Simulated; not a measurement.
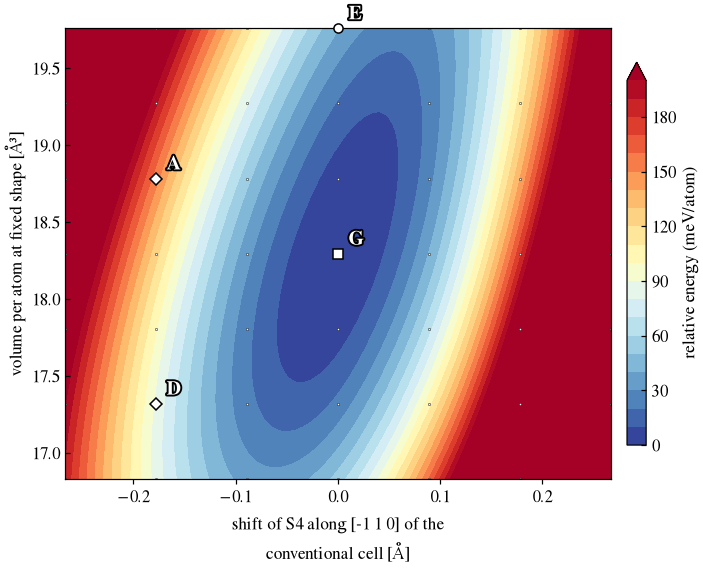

Cu2WS4 (P-42m, No. 111; 7 atoms in the cell). 
- The energy is mapped over a free internal coordinate and the cell.
- Coordinates scanned: (1) shift of S4 along [-1 1 0] of the conventional cell, Cartesian (−0.71 0.71 0), its symmetry partners moved as symmetry demands (measured in the relaxed cell); (2) volume per atom at fixed shape.
- Nothing is relaxed (all other coordinates fixed).
- Grid: 7 × 7 points.
- Points are written as (first, second).
- Energies are in meV/atom, from the lowest grid point.
- Computed with DFT LDA+D3(BJ), scalar-relativistic, plane waves, PAW. Settings: cutoff 520 eV, k-mesh 6×6×6, gaussian smearing 0.05 eV, no spin polarisation.

The picture shows filled contours, dots at the grid points, one colour for all values above the top of the scale, lettered points. Between grid points the surface is interpolated.

What kind of point is each of A, D, G: minimum, saddle, maximum or slope?

A: on a slope; D: on a slope; G: minimum. (In these two coordinates alone; a stationary point may lie a little off the grid point.)

Rank the lettered points by energy, lowest first.

G (0 meV/atom), E (41 meV/atom), D (88 meV/atom), A (154 meV/atom).

Cost: the run behind this (7 atoms in its input) took 14 min of wall time on 4 threads of Arm Neoverse N1. The command was `dft run input.yaml --threads 4 --pin off --max-ram 8192MiB --backend cpu --events-out ev --progress --plain --runs-dir out`. The host was shared, so the time is rough. The program was a development build.
